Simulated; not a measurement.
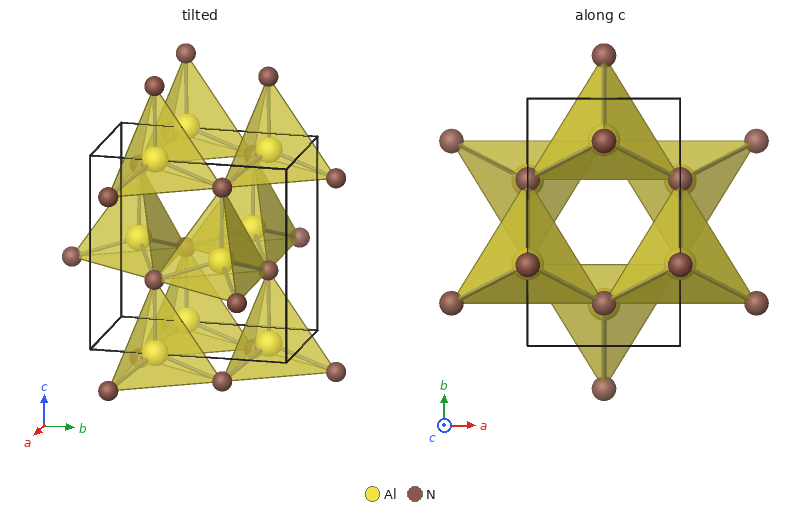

Structure drawing (polyhedral), viewed slightly off an axis and along the c axis. The frame is the conventional unit cell; atoms at its boundary are shown with their periodic copies. A few atoms beyond the faces are included.

AlN, space group Cmc2_1 (No. 36), a = 3.24 Å, b = 5.25 Å, c = 5.21 Å, α = 90.00°, β = 90.00°, γ = 90.00°.

Level of theory and settings: unnamed code, DFT r2SCAN, scalar-relativistic, plane waves, PAW, a cutoff energy of 500 eV, k-points about 0.29 Å⁻¹ apart, Gaussian smearing of 0.02 eV, no spin polarisation.

Is the electronic structure metallic or gapped?

Answer. An insulator at this level, with a gap of 4.13 eV on the k-mesh (the true edges may lie between mesh points, so the gap can be somewhat smaller).

The model was built from a structure based on an entry of the Crystallography Open Database. It was relaxed with DFT r2SCAN, scalar-relativistic, plane waves, PAW under a constraint or pressure on the cell, so some stress remains.

At this level of theory the cell isn't at rest (stretched, at -11 GPa), so its distances can differ from those at equilibrium, the more so the softer the solid.

Cost: the r2SCAN cell relaxation behind this (4 atoms in its input) needed 23 s of wall time on 4 threads of Arm Neoverse V2, with a peak memory of 0.53 GiB. Command: `dft run input.yaml --threads 4 --pin off --max-ram 10240MiB --backend cpu --events-out ev --progress --plain --runs-dir out`. The host was shared, so the time is rough. The program was a development build.
